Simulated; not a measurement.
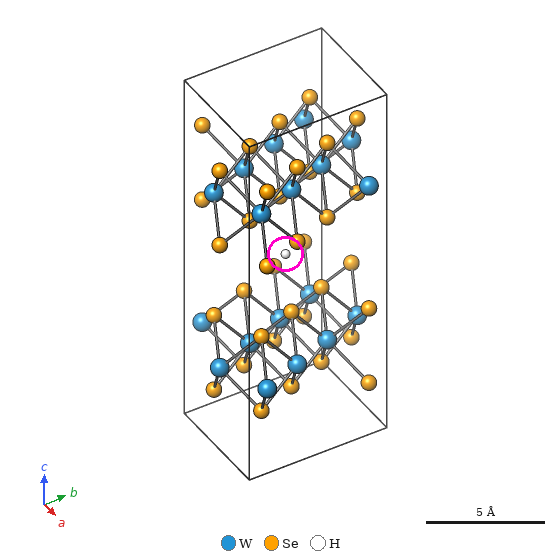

Ball-and-stick drawing of the structure, looking slightly off an axis. Lines trace the edges of the supercell. The host is WSe2, in a cell of 42 sites, and the cell is neutral. A ring marks the defect's site.

**Describe the defect.**

An interstitial hydrogen atom. It has no bonds drawn to it. Some metal-metal contacts may not be counted.

Level of theory and settings: DFT PBE, scalar-relativistic, plane waves, PAW, cutoff 420 eV, a 2×2×2 grid in reciprocal space, Gaussian smearing of 0.01 eV, collinear spins.

**Does the defect leave unpaired spin?**

Yes, a net moment of 1.0 μB per cell in this solution.

The atoms were relaxed in the host's cell with DFT PBE, scalar-relativistic, plane waves, PAW.

The PBE relaxation behind this (43 atoms in its input) needed 22 min of wall time on 4 threads of Arm Neoverse N1, with a peak memory of 7 GiB. The machine was shared, and the program was a development build.
